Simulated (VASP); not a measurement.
# Run report: Al2Os, optical-spectrum calculation (part 1 of 4)

The run: optical-spectrum calculation of Al2Os (I4/mmm, 6 atoms in the cell). Method and program: Kohn-Sham DFT of a periodic cell, PBE with D2, VASP PAW PBE potentials, gw, light, no spin polarisation (VASP 6.6.1).

The structure derives from a Materials Project entry.

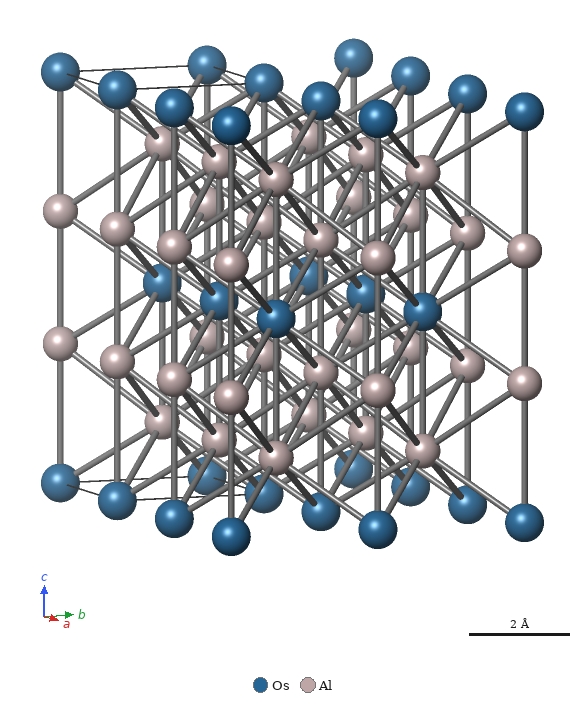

**Figure 1.** The structure as given in the input (ball-and-stick view of the cell of the calculation, repeated 3 × 2 × 1, seen slightly off an axis). Near neighbours in the crystal (not all of them lie inside the picture): Os has 10 Al at 2.60 to 2.81 Å; Al has 5 Al at 2.67 to 2.68 Å and 5 Os at 2.60 to 2.81 Å.

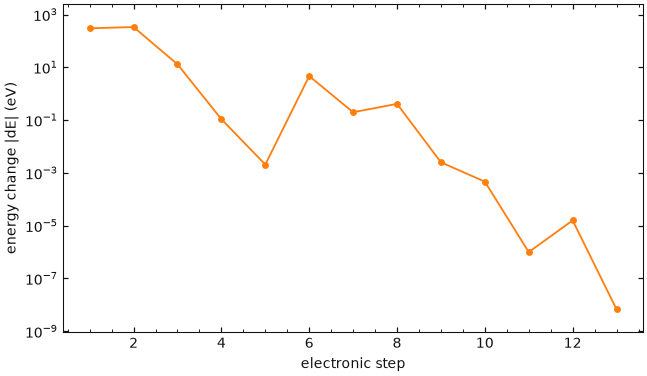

**Figure 2.** Convergence of the self-consistent field: energy change |dE| against the electronic step. It takes 13 electronic steps. The density is held fixed in the first few steps, and dE rises again when its update begins.

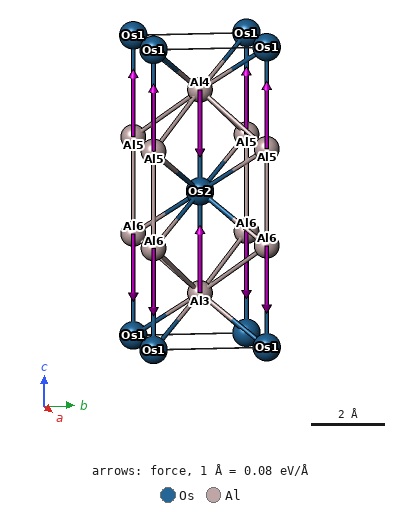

**Figure 3.** Forces on the atoms as pink arrows (ball-and-stick view of the cell of the calculation, seen slightly off an axis; atoms are numbered from 1 in the order of the input). The largest act on all 4 Al atoms (0.15 eV/Å). The geometry is not a stationary point of this energy.

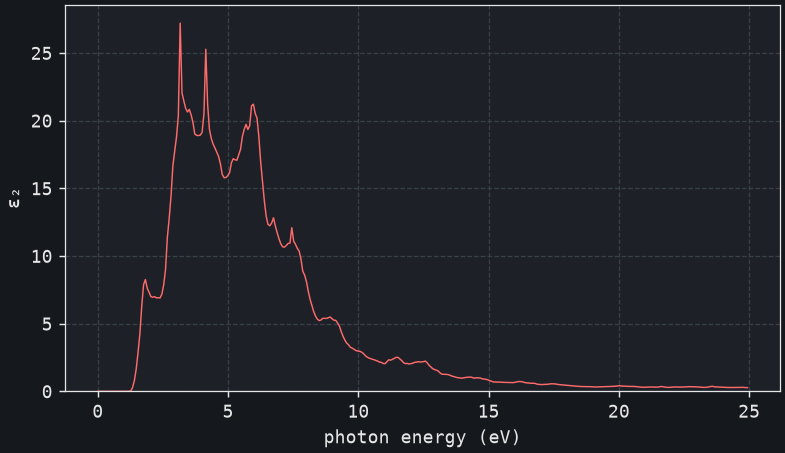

**Figure 4.** Imaginary part of the dielectric function (first component that the program prints). The highest peak, 27.2, lies at 3.16 eV.

The input that produced these results follows, with the program's output.

## INCAR
```
PREC     = Accurate       # precision mode
ENCUT    = 550            # plane-wave cutoff, eV
EDIFF    = 1E-6           # SCF threshold, eV
ISMEAR   = -5             # smearing method
SIGMA    = 0.05           # smearing width, eV
LREAL    = F              # projectors in reciprocal space
LASPH    = T              # aspherical terms in the spheres
NELM     = 100            # most SCF steps
ALGO     = Normal         # electronic algorithm
ISIF     = 2              # what is computed and relaxed
LWAVE    = F              # write WAVECAR
LCHARG   = F              # write CHGCAR
GGA      = PE             # functional
IVDW     = 1              # dispersion correction
LOPTICS  = T              # frequency-dependent dielectric function
NBANDS   = 70             # bands
NEDOS    = 2000           # points of the DOS
CSHIFT   = 0.05
```

## KPOINTS
```
regular mesh
0
Gamma
  8 8 4
```

## POSCAR
```
Os Al
 1.0000000000000000
     3.1553268200000000    0.0000000000000000    0.0000000000000000
     0.0000000000000000    3.1553268200000000    0.0000000000000000
     0.0000000000000000    0.0000000000000000    8.3025402800000005
 Os  Al 
   2   4
Cartesian
  0.0000000000000000  0.0000000000000000  0.0000000000000000
  1.5776634100000000  1.5776634100000000  4.1512701400000003
  1.5776634100000000  1.5776634100000000  1.3394642660973208
  1.5776634100000000  1.5776634100000000  6.9630760139026799
  0.0000000000000000  0.0000000000000000  5.4907344060973209
  0.0000000000000000  0.0000000000000000  2.8118058739026792
```

Launch command:
```bash
ase convert -i cif -o vasp Al2Os.cif POSCAR
cat potpaw_PBE.64/Os_sv_GW/POTCAR potpaw_PBE.64/Al_GW/POTCAR > POTCAR
mpirun -np 1 vasp_std > vasp.out
```

## OSZICAR
```
N       E                     dE             d eps       ncg     rms          rms(c)
DAV:   1     0.300204016283E+03    0.30020E+03   -0.22236E+04  6428   0.627E+02
DAV:   2    -0.352053116110E+02   -0.33541E+03   -0.31860E+03  7422   0.203E+02
DAV:   3    -0.481427140531E+02   -0.12937E+02   -0.12780E+02  7960   0.345E+01
DAV:   4    -0.482506742645E+02   -0.10796E+00   -0.10793E+00  7270   0.373E+00
DAV:   5    -0.482527418245E+02   -0.20676E-02   -0.20675E-02  8306   0.495E-01    0.884E+01
DAV:   6    -0.436089517292E+02    0.46438E+01   -0.56831E+00  7224   0.115E+01    0.548E+01
DAV:   7    -0.434108409796E+02    0.19811E+00   -0.18050E+00  6956   0.592E+00    0.197E+01
DAV:   8    -0.429991916139E+02    0.41165E+00   -0.33321E-01  6878   0.292E+00    0.225E+00
DAV:   9    -0.429966762489E+02    0.25154E-02   -0.69098E-02  7186   0.845E-01    0.116E+00
DAV:  10    -0.429962110945E+02    0.46515E-03   -0.18201E-03  7694   0.158E-01    0.393E-01
DAV:  11    -0.429962100980E+02    0.99649E-06   -0.64027E-05  7358   0.299E-02    0.224E-01
DAV:  12    -0.429961942934E+02    0.15805E-04   -0.18758E-05  7142   0.185E-02    0.455E-02
DAV:  13    -0.429961942867E+02    0.67612E-08   -0.26495E-06  6696   0.530E-03
   1 F= -.47072690E+02 E0= -.47072690E+02  d E =0.000000E+00
 imaginary and real dielectric function
```

## Parts of OUTCAR
```
PREC = Accurate
   ENCUT = 550
   EDIFF = 1E-6
   ISMEAR = -5
   LREAL = F
   LASPH = T
   NELM = 100
   ISIF = 2
   GGA = PE
   IVDW = 1
  IVDW =   1
  VDW_C6 =   81.240  10.790 Jnm^6/mol
  VDW_R0 =    1.772   1.639 A
  VDW_RADIUS =    50.000 A
  VDW_S6 =     0.750
  VDW_SR =     1.000
  VDW_D =    20.000

 ion  position               nearest neighbor table
   1  0.000  0.000  0.000-   3 2.60   4 2.60   3 2.60   4 2.60   3 2.60   4 2.60   3 2.60   4 2.60
                             5 2.81   6 2.81
   2  0.500  0.500  0.500-   5 2.60   6 2.60   5 2.60   6 2.60   5 2.60   6 2.60   5 2.60   6 2.60
                             3 2.81   4 2.81
   3  0.500  0.500  0.161-   1 2.60   1 2.60   1 2.60   1 2.60   2 2.81
   4  0.500  0.500  0.839-   1 2.60   1 2.60   1 2.60   1 2.60   2 2.81
   5  0.000  0.000  0.661-   2 2.60   2 2.60   2 2.60   2 2.60   1 2.81
   6  0.000  0.000  0.339-   2 2.60   2 2.60   2 2.60   2 2.60   1 2.81

  LATTYP: Found a simple tetragonal cell.
 ALAT       =     3.1553268200
 C/A-ratio  =     2.6312774409

  Lattice vectors:

 A1 = (   3.1553268200,   0.0000000000,   0.0000000000)
 A2 = (   0.0000000000,   3.1553268200,   0.0000000000)
 A3 = (   0.0000000000,   0.0000000000,   8.3025402800)

Analysis of symmetry for initial positions (statically):
=====================================================================
 Subroutine PRICEL returns following result:

  LATTYP: Found a body centered tetragonal cell.
 ALAT       =     3.1553268200
 C/A-ratio  =     2.6312774409

  Lattice vectors:

 A1 = (  -1.5776634100,   1.5776634100,   4.1512701400)
 A2 = (   1.5776634100,  -1.5776634100,   4.1512701400)
 A3 = (   1.5776634100,   1.5776634100,  -4.1512701400)

   2 primitive cells build up your supercell.

 Routine SETGRP: Setting up the symmetry group for a
 simple tetragonal supercell.

 Subroutine GETGRP returns: Found 16 space group operations
 (whereof 16 operations were pure point group operations)
 out of a pool of 16 trial point group operations.

The static configuration has the point symmetry D_4h.

Analysis of symmetry for dynamics (positions and initial velocities):
=====================================================================
 Subroutine PRICEL returns following result:

  LATTYP: Found a body centered tetragonal cell.
 ALAT       =     3.1553268200
 C/A-ratio  =     2.6312774409

  Lattice vectors:

 A1 = (  -1.5776634100,   1.5776634100,   4.1512701400)
 A2 = (   1.5776634100,  -1.5776634100,   4.1512701400)
 A3 = (   1.5776634100,   1.5776634100,  -4.1512701400)

   2 primitive cells build up your supercell.

 Routine SETGRP: Setting up the symmetry group for a
 simple tetragonal supercell.

 Subroutine GETGRP returns: Found 16 space group operations
 (whereof 16 operations were pure point group operations)
 out of a pool of 16 trial point group operations.

The dynamic configuration has the point symmetry D_4h.

 Subroutine INISYM returns: Found 16 space group operations
 (whereof 16 operations are pure point group operations),
 and found     2 'primitive' translations

----------------------------------------------------------------------------------------

                                     Primitive cell

  volume of cell :      41.3304

  direct lattice vectors                    reciprocal lattice vectors
    -1.577663410  1.577663410  4.151270140     0.000000000  0.316924381  0.120445065
     1.577663410 -1.577663410  4.151270140     0.316924381  0.000000000  0.120445065
     1.577663410  1.577663410 -4.151270140     0.316924381  0.316924381 -0.000000000

  length of vectors
     4.712864039  4.712864039  4.712864039     0.339039934  0.339039934  0.448198758

  position of ions in fractional coordinates (direct lattice)
     0.000000000  0.000000000  0.000000000
     0.661331860  0.661331860  1.000000000
     0.338668140  0.338668140  1.000000000

  ion indices of the primitive-cell ions
   primitive index   ion index
                 1           1
                 2           5
                 3           6

----------------------------------------------------------------------------------------

 KPOINTS: regular mesh

Automatic generation of k-mesh.
 Grid dimensions read from file:
 generate k-points for:    8    8    4

 Generating k-lattice:

  Cartesian coordinates                     Fractional coordinates (reciprocal lattice)
     0.039615548  0.000000000  0.000000000     0.125000000  0.000000000  0.000000000
     0.000000000  0.039615548  0.000000000     0.000000000  0.125000000  0.000000000
     0.000000000  0.000000000  0.030111266     0.000000000  0.000000000  0.250000000

  Length of vectors
     0.039615548  0.039615548  0.030111266

  Shift w.r.t. Gamma in fractional coordinates (k-lattice)
     0.000000000  0.000000000  0.000000000

 TETIRR: Found    384 inequivalent tetrahedra from     1536

 Subroutine IBZKPT returns following result:
 ===========================================

 Found     45 irreducible k-points:

 Following reciprocal coordinates:
            Coordinates               Weight
  0.000000  0.000000  0.000000      1.000000
  0.125000  0.000000  0.000000      4.000000
  0.250000  0.000000  0.000000      4.000000
  0.375000  0.000000  0.000000      4.000000
  0.500000  0.000000  0.000000      2.000000
  0.125000  0.125000  0.000000      4.000000
  0.250000  0.125000  0.000000      8.000000
  0.375000  0.125000  0.000000      8.000000
  0.500000  0.125000  0.000000      4.000000
  0.250000  0.250000  0.000000      4.000000
  0.375000  0.250000  0.000000      8.000000
  0.500000  0.250000  0.000000      4.000000
  0.375000  0.375000  0.000000      4.000000
  0.500000  0.375000  0.000000      4.000000
  0.500000  0.500000  0.000000      1.000000
  0.000000  0.000000  0.250000      2.000000
  0.125000  0.000000  0.250000      8.000000
  0.250000  0.000000  0.250000      8.000000
  0.375000  0.000000  0.250000      8.000000
  0.500000  0.000000  0.250000      4.000000
  0.125000  0.125000  0.250000      8.000000
  0.250000  0.125000  0.250000     16.000000
  0.375000  0.125000  0.250000     16.000000
  0.500000  0.125000  0.250000      8.000000
 [... further k-points ...]
   k-points           NKPTS =     45   k-points in BZ     NKDIM =     45   number of bands    NBANDS=     70
   number of dos      NEDOS =   2000   number of ions     NIONS =      6
   total plane-waves  NPLWV =  36864
   dimension x,y,z NGX =    24 NGY =   24 NGZ =   64
   dimension x,y,z NGXF=    48 NGYF=   48 NGZF=  128
   ions per type =               2   4
   NGX,Y,Z   is equivalent  to a cutoff of  12.64, 12.64, 12.82 a.u.
   NGXF,Y,Z  is equivalent  to a cutoff of  25.29, 25.29, 25.63 a.u.
 SYSTEM =  unknown system
   PREC   = accura    normal or accurate (medium, high low for compatibility)
   ISTART =      0    job   : 0-new  1-cont  2-samecut
   ICHARG =      2    charge: 1-file 2-atom 10-const
   ISPIN  =      1    spin polarized calculation?
   LNONCOLLINEAR =      F non collinear calculations
   LSORBIT =      F    spin-orbit coupling
   LASPH  =      T    aspherical Exc in radial PAW
   ENCUT  =  550.0 eV  40.42 Ry    6.36 a.u.   6.03  6.03 15.88*2*pi/ulx,y,z
   NELM   =    100;   NELMIN=  2; NELMDL= -5     # of ELM steps
   EDIFF  = 0.1E-05   stopping-criterion for ELM
   LREAL  =      F    real-space projection
   EDIFFG = 0.1E-04   stopping-criterion for IOM
   NSW    =      0    number of steps for IOM
   IBRION =     -1    ionic relax: 0-MD 1-quasi-New 2-CG
   NFREE  =      0    steps in history (QN), initial steepest desc. (CG)
   ISIF   =      2    stress and relaxation
   ISYM   =      2    0-nonsym 1-usesym 2-fastsym
   POTIM  = 0.5000    time-step for ionic-motion
   TEBEG  =    0.0;   TEEND  =   0.0 temperature during run
   PSTRESS=    0.0 pullay stress
   NELECT =      44.0000    total number of electrons
   NUPDOWN=      -1.0000    fix difference up-down
   EMIN   =  10.00;   EMAX   =-10.00  energy-range for DOS
   EFERMI =   0.00;   METHOD = LEGACY
   ISMEAR =    -5;   SIGMA  =   0.05  broadening in eV -4-tet -1-fermi 0-gaus
   EFERMI_NEDOS =   21; number of points for ismear=-14 and -15
   IALGO  =     38    algorithm
   IMIX   =      4    mixing-type and parameters
     AMIX     =   0.40;   BMIX     =  1.00
     AMIX_MAG =   1.60;   BMIX_MAG =  1.00
  volume/ion in A,a.u.               =      13.78        92.97
  Fermi-wavevector in a.u.,A,eV,Ry     =   1.326760  2.507214 23.950242  1.760293
  Thomas-Fermi vector in A             =   2.456123
   LORBIT       =      0    0 simple, 1 ext, 2 COOP (PROOUT), +10 PAW based schemes
   GGA     = PE    functional components
   LHFCALC =     F    Hartree Fock is set to
   AEXX    =    0.0000 exact exchange contribution
   IVDW    =     1    specifies the selected vdW correction
   LEPSILON=     F    determine dielectric tensor
   LRPA    =     F    only Hartree local field effects (RPA)
 non-spin polarized calculation
 Fermi weights with tetrahedron method with Bloechl corrections
  energy-cutoff  :      550.00
  volume of cell :       82.66
 maximum number of plane-waves:      2454
   NGX = 13   NGY = 13   NGZ = 31

 number of electron      43.9999996 magnetization

 Free energy of the ion-electron system (eV)
  ---------------------------------------------------
  ext. energy  EPLUGINS =         0.00000000
  ---------------------------------------------------
  free energy    TOTEN  =       -42.99619429 eV

  energy without entropy =      -42.99619429  energy(sigma->0) =      -42.99619429

 E-fermi :   9.8235     XC(G=0): -12.1435     alpha+bet :-17.1664

 val. band max:        9.8156918251   @ k =   0.2500   0.2500   0.0000
 cond. band min:      10.2892630559   @ k =   0.3750   0.3750   0.0000
 fundamental gap:      0.4735712308
 Fermi energy:         9.8234926307

 k-point     1 :       0.0000    0.0000    0.0000
  band No.  band energies     occupation
      1     -76.0732      2.00000
      2     -76.0732      2.00000
      3     -35.5042      2.00000
      4     -35.5042      2.00000
      5     -35.5041      2.00000
      6     -35.5041      2.00000
      7     -35.3724      2.00000
      8     -35.3697      2.00000
      9      -1.7009      2.00000
     10       0.4595      2.00000
     11       0.7521      2.00000
     12       4.0525      2.00000
     13       5.5692      2.00000
     14       5.7704      2.00000
     15       7.1051      2.00000
     16       7.7986      2.00000
     17       7.7986      2.00000
     18       7.9448      2.00000
     19       8.4250      2.00000
     20       8.4250      2.00000
     21       9.1168      2.00000
     22       9.1588      2.00000
     23      12.5499      0.00000
     24      12.5499      0.00000
     25      12.9517      0.00000
     26      14.2700      0.00000
     27      15.4858      0.00000
     28      15.4858      0.00000
     29      16.3727      0.00000
     30      16.4672      0.00000
     31      16.4672      0.00000
     32      16.5900      0.00000
     33      17.1935      0.00000
     34      18.4609      0.00000

 k-point     2 :       0.1250    0.0000    0.0000
  band No.  band energies     occupation
      1     -76.0727      2.00000
      2     -76.0726      2.00000
      3     -35.5224      2.00000
      4     -35.5223      2.00000
      5     -35.5025      2.00000
      6     -35.5025      2.00000
      7     -35.3706      2.00000
      8     -35.3680      2.00000
      9      -1.4329      2.00000
     10       0.7636      2.00000
     11       0.9204      2.00000
     12       4.2836      2.00000
     13       5.6102      2.00000
     14       5.8825      2.00000
     15       6.7291      2.00000
     16       7.0546      2.00000
     17       7.8762      2.00000
     18       8.1927      2.00000
     19       8.4624      2.00000
     20       8.6487      2.00000
     21       8.7280      2.00000
     22       8.7288      2.00000
     23      11.4368      0.00000
     24      12.8820      0.00000
     25      13.0425      0.00000
     26      13.8580      0.00000
     27      14.2410      0.00000
     28      15.8999      0.00000
     29      16.2043      0.00000
     30      16.3506      0.00000
     31      16.5360      0.00000
     32      16.9579      0.00000
     33      18.4500      0.00000
     34      19.2621      0.00000

 k-point     3 :       0.2500    0.0000    0.0000
  band No.  band energies     occupation
      1     -76.0715      2.00000
      2     -76.0712      2.00000
      3     -35.5660      2.00000
      4     -35.5656      2.00000
      5     -35.4987      2.00000
      6     -35.4987      2.00000
      7     -35.3662      2.00000
      8     -35.3639      2.00000
      9      -0.6543      2.00000
     10       1.4121      2.00000
     11       1.6264      2.00000
     12       4.9041      2.00000
     13       5.2779      2.00000
     14       5.4990      2.00000
     15       6.0555      2.00000
     16       6.9171      2.00000
     17       7.7366      2.00000
     18       7.9617      2.00000
     19       7.9840      2.00000
     20       8.0822      2.00000
     21       8.5455      2.00000
     22       8.6547      2.00000
     23      10.3543      0.00000
     24      12.2744      0.00000
     25      12.7733      0.00000
     26      13.5284      0.00000
     27      14.0936      0.00000
     28      14.7126      0.00000
     29      16.5716      0.00000
     30      16.7361      0.00000
     31      17.5195      0.00000
     32      17.8642      0.00000
     33      18.7327      0.00000
     34      19.5170      0.00000
```

Run time: the VASP run behind this (6 atoms in its input) took 93 s of wall time on one MPI rank of Intel Xeon 6975P-C (Granite Rapids). The host was shared, so the time is rough.
